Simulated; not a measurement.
Given this structure:

```cif
data_structure
_symmetry_space_group_name_H-M 'P 1'
_symmetry_Int_Tables_number 1
_cell_length_a 3.7698
_cell_length_b 4.3374
_cell_length_c 25.2605
_cell_angle_alpha 90.000
_cell_angle_beta 90.000
_cell_angle_gamma 112.552
_cell_volume 381.45
loop_
_atom_site_label
_atom_site_type_symbol
_atom_site_fract_x
_atom_site_fract_y
_atom_site_fract_z
_atom_site_occupancy
B1 B 0.00113 0.50038 0.35836 1
N1 N 0.00157 0.16719 0.35836 1
B2 B 0.00113 0.00038 0.40792 1
N2 N 0.00157 0.66719 0.40792 1
B3 B 0.00113 0.50038 0.45749 1
N3 N 0.00157 0.16719 0.45749 1
B4 B 0.00038 0.99878 0.50629 1
N4 N 0.00226 0.66682 0.50731 1
B5 B 0.00349 0.50521 0.55915 1
N5 N 0.99941 0.16923 0.55629 1
B6 B 0.00081 0.94540 0.59501 1
N6 N 0.00798 0.65958 0.60918 1
H1 H 0.00440 0.80249 0.64164 1
```

**Summarise the structure in words.**

Its composition is B6HN6. Atoms per cell: 13 (6 B, 1 H, 6 N). The coordination shell of H holds one B and one N in a bent arrangement (1.33 Å to B, 1.03 Å to N). The bonds build B6HN6 chains along [010].

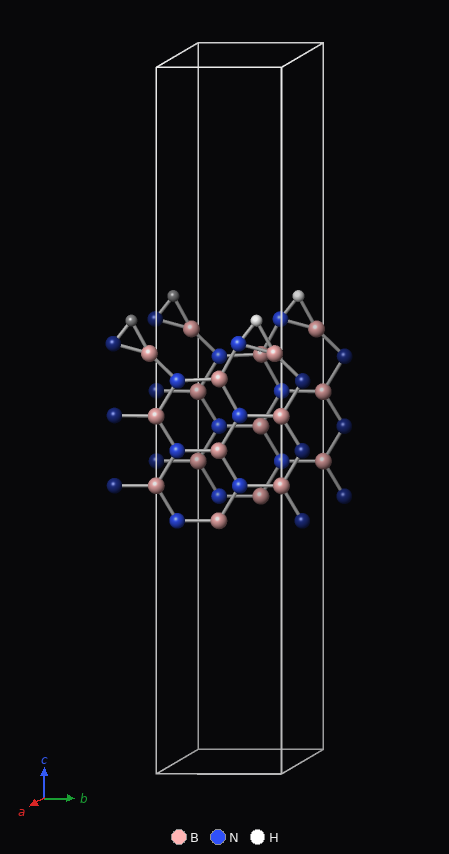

This ball-and-stick model is shown slightly off an axis. The frame is the simulation cell; atoms at its boundary are shown with their periodic copies. The bonded neighbours beyond the faces are included, in fainter colours.

Origin of the cell: a structure based on an entry of the Materials Project, from which, or from its relaxed cell, a slab was cut and an adsorbate added. Earlier steps of the study may have refined or changed the cell and positions. It was set up as input for a calculation with the program.

The PBEsol relaxation behind this (13 atoms in its input) was stopped at its time limit after 5.6 min of wall time on one thread of Intel Xeon Platinum 8375C (Ice Lake), with a peak memory of 1 GiB. The command was `dft run input.yaml --threads 1 --pin off --max-ram 2560MiB --backend cpu --events-out ev --progress --plain --runs-dir out`. The host was shared, and the program was a development build.
